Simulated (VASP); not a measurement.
System: MoSe2, space group P6_3/mmc, 6 atoms in the cell.

```
Mo Se
1.0
     3.27846    0.00000    0.00000
    -1.63923    2.83923    0.00000
     0.00000    0.00000   12.72952
Mo Se
2 4
Cartesian
  1.6392 0.9464 9.5471
  0.0000 1.8928 3.1824
  0.0000 1.8928 11.2228
  1.6392 0.9464 4.8581
  0.0000 1.8928 7.8714
  1.6392 0.9464 1.5067
```

Method: r2SCAN, VASP PAW PBE potentials, release 64 (Mo_sv, Se), no spin polarisation, no spin-orbit coupling, 12×12×4 k mesh, 450 eV cutoff, Gaussian smearing of 0.02 eV (VASP 6.6.1).

Predict the main features of the band structure and density of states. The path is Γ–M–K–Γ–A–L–H–A|L–M|K–H.

The material is gapped. The gap along this path is 0.85 eV and indirect, from the valence-band top at Γ to the conduction-band bottom between K and Γ; the smallest direct gap is 1.56 eV, at K. The top valence level at Γ is a single band, not degenerate (spin aside). The top valence band spans 1.4 eV and the lowest conduction band 1.7 eV. The direct gaps are 2.84 eV at L, 1.56 eV at K and 2.65 eV at M.

The PAW data sets were made with another functional. Spin-orbit coupling is left out, which matters for Mo and Se. LDA, GGA and most meta-GGA functionals understate gaps. The cell was derived from a database entry in an earlier step, so it needn't be the measured one.

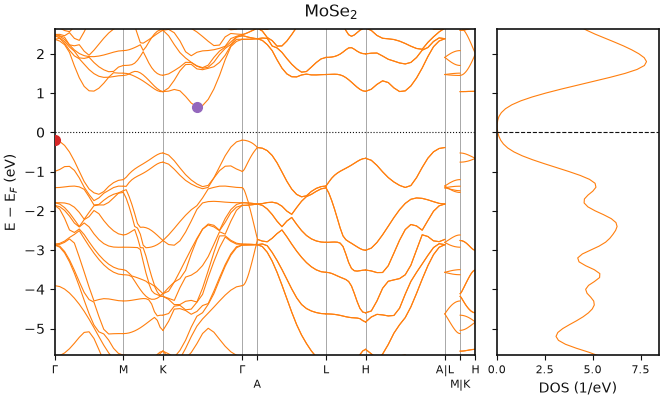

Band structure and density of states. Energies are counted from the Fermi level. The DOS curve is built from the levels of the k mesh with Gaussians 0.55 eV wide, which also blur the band edges; ripples of that width can come from the mesh.

Cost: the r2SCAN band structure behind this (6 atoms in its input) took 8 min (wall time) on 4 MPI ranks of Intel Xeon Platinum 8259CL (Skylake/Cascade Lake). The command was `mpirun -np 4 vasp_std > vasp.out`. The host was shared, so the time is rough.
